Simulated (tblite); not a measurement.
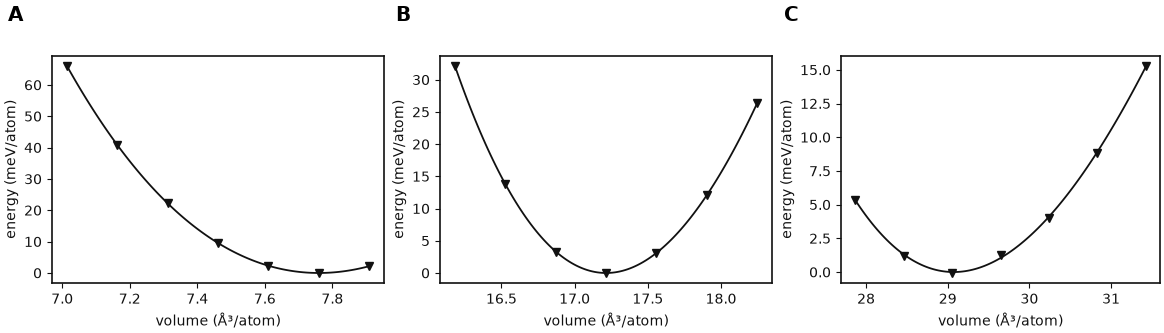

Each panel shows the energy against volume for one of these solids: B₂O₃, Cmc2_1 (No. 36); SiO₂, I4_1/amd (No. 141); YSb, Fm-3m (No. 225).

Calculation (tblite 0.8.0): tight-binding or semiempirical theory, no spin polarisation; energies at scaled volumes of the given cell, shape and fractions fixed, counted from the fit's minimum, third-order Birch-Murnaghan fit. Level: GFN2-xTB.

Question: Which panel belongs to which solid?

Answer: A is B₂O₃ (energy from 0.00 meV/atom to 66.02 meV/atom, V0 7.76 Å³/atom, B0 250 GPa); B is SiO₂ (energy from 0.01 meV/atom to 32.12 meV/atom, V0 17.21 Å³/atom, B0 150 GPa); C is YSb (energy from −0.07 meV/atom to 15.29 meV/atom, V0 29.07 Å³/atom, B0 30.9 GPa).

For B₂O₃, limits of the calculation: gamma point supercell; periodic multipoles; settings unsound, not the property of this crystal; shape and atomic fractions are frozen while scaling, which makes layered, chain and framework solids too stiff.

For SiO₂, limits of the calculation: gamma point supercell; periodic multipoles; shape and atomic fractions are frozen while scaling, which makes layered, chain and framework solids too stiff.

For YSb, limits of the calculation: gamma point supercell; periodic multipoles.

Run times: 3 timed runs behind this needed 33 to 70 s of wall time each, on one thread of various AMD EPYC, Arm Neoverse and Intel Xeon processors. The hosts were shared, so the times are rough.
